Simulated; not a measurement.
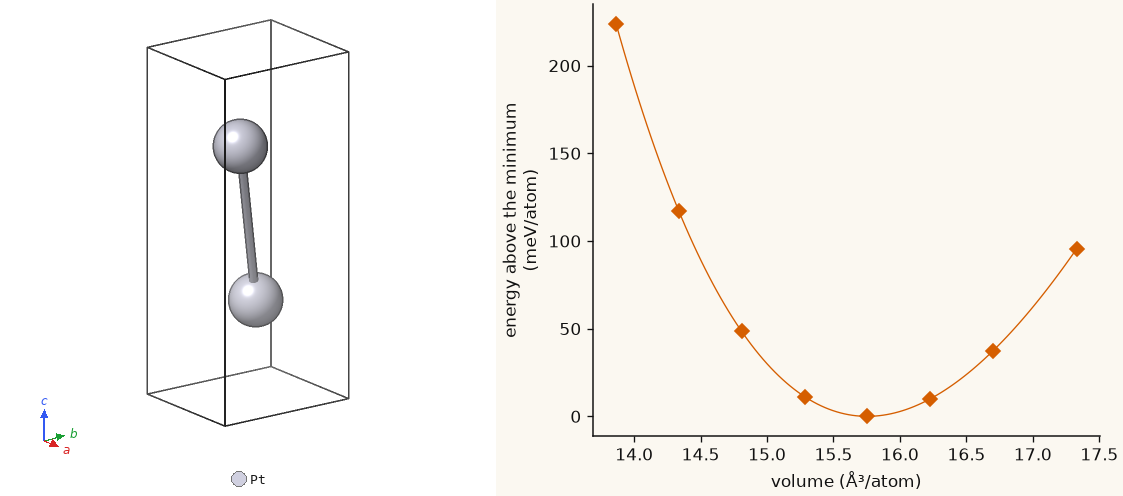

The picture above shows the energy above the minimum against volume for Pt, space group P6_3/mmc (No. 194). The conventional cell is drawn beside the plot.

Structure:
```cif
data_structure
_symmetry_space_group_name_H-M 'P 1'
_symmetry_Int_Tables_number 1
_cell_length_a 2.7585
_cell_length_b 2.7585
_cell_length_c 4.7814
_cell_angle_alpha 90.000
_cell_angle_beta 90.000
_cell_angle_gamma 120.000
_cell_volume 31.51
loop_
_atom_site_label
_atom_site_type_symbol
_atom_site_fract_x
_atom_site_fract_y
_atom_site_fract_z
_atom_site_occupancy
Pt1 Pt 0.66667 0.33333 0.75000 1
Pt2 Pt 0.33333 0.66667 0.25000 1
```

Method: third-order Birch-Murnaghan fit to density functional energies at scaled volumes of the given relaxed cell, shape and atoms relaxed at each volume (as far as symmetry leaves them free); energies count from the fitted minimum; plane waves with PAW datasets, Γ-centred k mesh. Level: PBE, no spin polarisation.

wave cutoff 420 eV; k mesh 18×18×10; occupations Gaussian; smearing width 0.1 eV.

From this curve and the settings, what does the calculation give for the pressure at the same points?

The pressure falls from 43.58 GPa at volume 13.864 Å³/atom to −17.41 GPa at 17.330 Å³/atom, and changes sign near 15.76 Å³/atom.

```
volume (Å³/atom)  pressure (GPa)
          13.864           43.58
          14.337           29.37
          14.810           17.64
          15.282            7.96
          15.755            0.01
          16.227           -6.50
          16.700          -11.84
          17.330          -17.41
```

Wall time of the runs with 2 atoms in the input, where recorded: PBE fixed-volume relaxation (7 runs), 26 to 29 s each; PBE cell relaxation, 38 s. They ran on one thread of Arm Neoverse V1. Launch command: `dft run input.yaml --threads 1 --pin off --max-ram 2560MiB --backend cpu --events-out ev --progress --plain --runs-dir out`. Each time covers all that its run computed. The hosts were shared, and the program was a development build.
